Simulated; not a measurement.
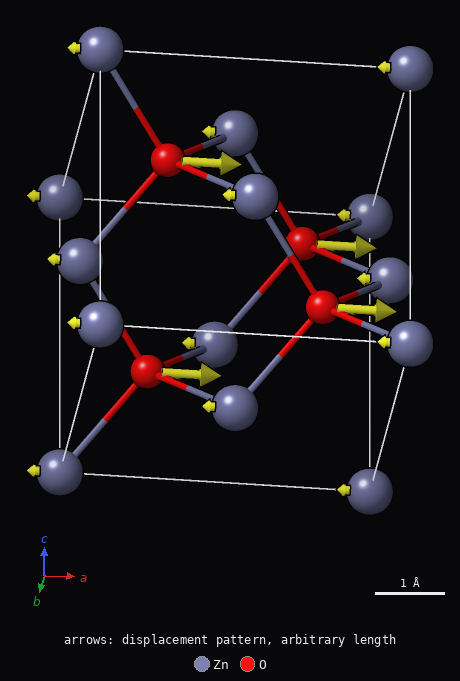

Normal modes of solid ZnO, at the zone centre of a doubled cell. The levels lie at 123 (×2), 260, 381 (×3), 466 (×2), 529 cm⁻¹. One mode is drawn. The yellow arrows give the relative displacements of the atoms. Style: ball-and-stick. Shown: the conventional cell (2 times the calculation's cell), from a free direction. Lengths and directions refer to the drawn axes.

All numbers below come from an electronic-structure code, DFT PBEsol, scalar-relativistic, plane waves, PAW. Settings: plane-wave cutoff 420 eV; k-point mesh 10 × 10 × 8; occupations gaussian; smearing width 0.05 eV; no spin polarisation.

Frequencies are those without the non-analytic (LO–TO) term.

Question: To which level does it belong?

Answer: The level at 381 cm⁻¹. This is a triply degenerate mode (one member of the set is drawn), level 3 of 5, counted from below (the three translations aside). The O sublattice moves against the Zn sublattice, along a; the kinetic energy is shared as O 80 %, Zn 20 %. It repeats in both halves of the doubled cell: it is a zone-centre mode of the crystal.

Timing: the PBEsol phonon run behind this took 51 s of wall time on 2 threads of Arm Neoverse V1, with a peak memory of 0.69 GiB. Command: `dft run input.yaml --threads 2 --pin off --max-ram 5120MiB --backend cpu --events-out ev --progress --plain --runs-dir out`. The host was shared with other jobs. The program was a development build.
